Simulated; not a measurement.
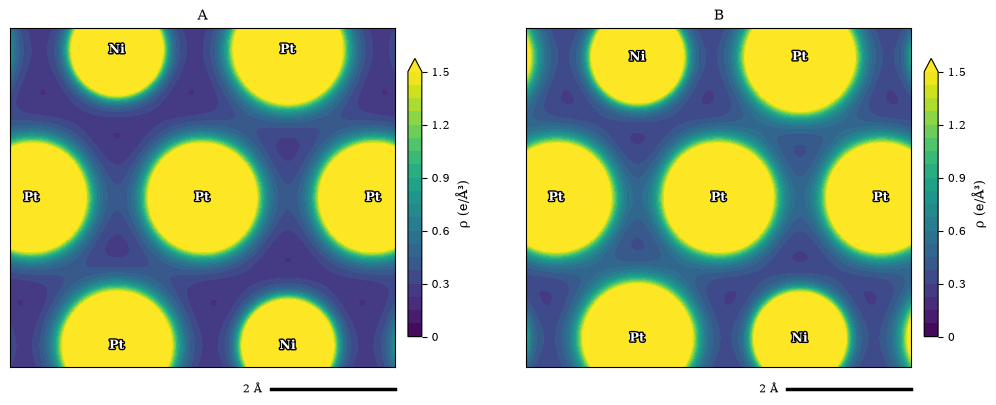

NiPt$_{3}$. The valence pseudo-density of two cells that differ in size, on the (111) plane of each (indices in the axes of the calculation cell), at one length scale and on one colour scale; one has 12.7 and the other 14.8 Å³ an atom.

All numbers below come from DFT PBEsol, scalar-relativistic, plane waves, PAW.

In a PAW calculation such maps are meaningful between the atoms, not at the nuclei.

The larger cell:

```
CELL_PARAMETERS angstrom
3.89901 0.00000 0.00000
0.00000 3.89901 0.00000
0.00000 0.00000 3.89901
ATOMIC_POSITIONS crystal
Ni 0.00000 0.00000 0.00000
Pt 0.00000 0.50000 0.50000
Pt 0.50000 0.00000 0.50000
Pt 0.50000 0.50000 0.00000
```

The smaller cell: a = 3.706 Å, b = 3.706 Å, c = 3.706 Å, α = 90.00°, β = 90.00°, γ = 90.00°.

**Which is the denser cell? Describe the effect of the change.**

Panel B is the smaller cell, by 14 % in volume. From the larger cell to the smaller, the shortest Pt–Pt contact goes from 2.76 to 2.62 Å, and the density at its midpoint from 0.39 to 0.51 e/Å³; Ni–Pt goes from 2.76 to 2.62 Å, and the density at its midpoint from 0.3 to 0.38 e/Å³; the pressure goes from −13 to 33 GPa; the largest moment (Ni) goes from 0.7 to 0.5 μB.

Of two timed runs behind this (PBEsol single point; inputs of 4 atoms), the shorter took 18 s of wall time and the longer 20 s, on one thread of Intel Xeon 6975P-C (Granite Rapids). Launch command: `dft run input.yaml --threads 1 --pin off --max-ram 2560MiB --backend cpu --events-out ev --progress --plain --runs-dir out`. The hosts were shared with other jobs. The program was a development build.
